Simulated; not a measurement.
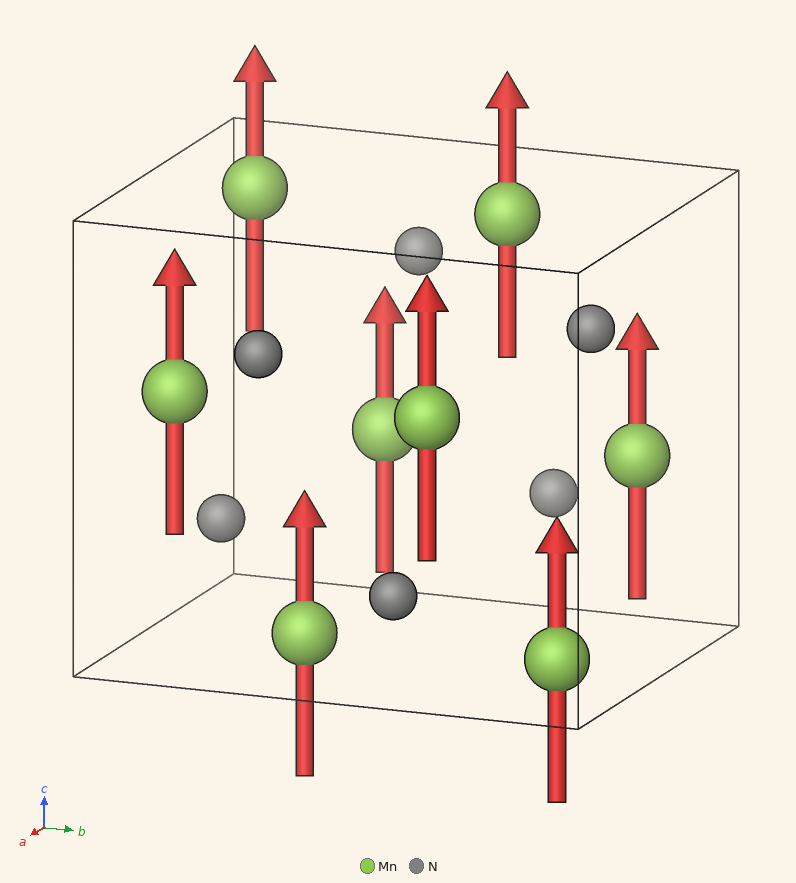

The image is a spheres-only drawing of a crystal, viewed slightly off an axis. The outline marks the simulation cell. Arrows are the site magnetic moments above 0.25 μB (those induced on non-metal atoms are left out); longer means larger, and red and blue are up and down (without spin-orbit coupling the axis itself is arbitrary).

This is the state reached for Mn$_{2}$N. The numbers come from an electronic-structure code, DFT PBE, scalar-relativistic, plane waves, PAW, using plane waves up to 420 eV, k-mesh 8×8×8, Gaussian smearing of 0.1 eV, collinear spins.

Describe the spin arrangement.

Answer. Ferromagnetic (within this cell). Site moments: 8 Mn +1.8 μB. The net spin moment of the whole cell is 15.8 μB, including what lies between the atoms and on sites without an arrow.

The initial geometry was a structure listed in the Materials Project. Earlier steps of the study may have refined or changed the cell and positions. It was the input of a calculation with the program.

The run behind this (12 atoms in its input, 2 SCF iterations) needed 6.6 min of wall time on one thread of Intel Xeon Platinum 8259CL (Skylake/Cascade Lake), with a peak memory of 2.2 GiB. The host was shared with other jobs. The program was a development build.
